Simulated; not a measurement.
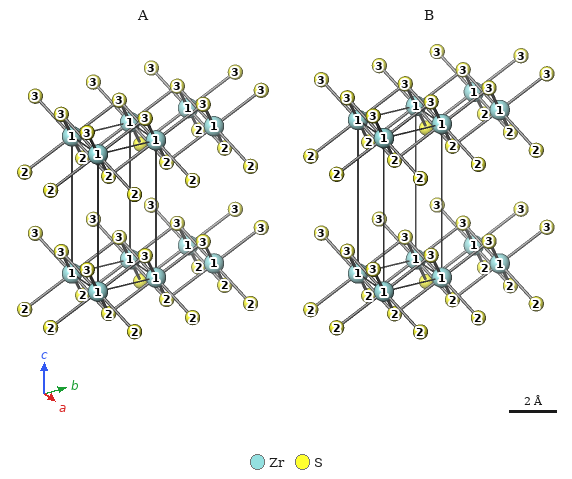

Two geometries of solid ZrS$_{2}$ (set up in P-3m1), drawn at one scale. One is the start of a relaxation, the other its converged end. A ball-and-stick model of the cell of the calculation, repeated 1 × 2 × 1 with one cell outlined, seen slightly off an axis.

Method: DFT PBE, scalar-relativistic, plane waves, PAW. Set-up: plane-wave cutoff 420 eV; k-point mesh 12 × 12 × 6; occupations gaussian; smearing width 0.02 eV; no spin polarisation; cell and atoms relaxed; force threshold 0.005 eV/Å; at most 80 steps.

**Which one is relaxed?**

Structure B is the relaxed one. The largest moves relative to the cell, 0.16 Å, are those of S2 and S3. S2 goes along +c. Zr stays in place. The drawn cell changes as follows: a = b 3.691 → 3.685 Å (−0.2 %), c 6.041 → 6.758 Å (+11.9 %); the volume changes by +11.5 %. The space group stays P-3m1 (No. 164). After 7 accepted moves (9 points after the start) the energy has fallen by 16.3 meV per cell of the calculation. Largest force component: 0.046 eV/Å at the start, 0.00071 eV/Å at the end. The pressure goes from 0.47 to 0.00 GPa. At 2 points the geometry stayed and the basis and grid were re-selected for the new cell (energy shift of 1.3 meV per cell of the calculation at most each time).

Limits of the set-up: without a dispersion correction the spacing of layers or molecules that only dispersion holds together is unreliable.

Timing: a run of the PBE cell relaxation behind this (3 atoms in its input) took 7.7 s (wall time) on 4 threads of Intel Xeon 6975P-C (Granite Rapids), with a peak memory of 0.49 GiB. Launch command: `dft run input.yaml --threads 4 --pin off --max-ram 8192MiB --backend cpu --events-out ev --progress --plain --runs-dir out`. The host was shared, and the program was a development build.
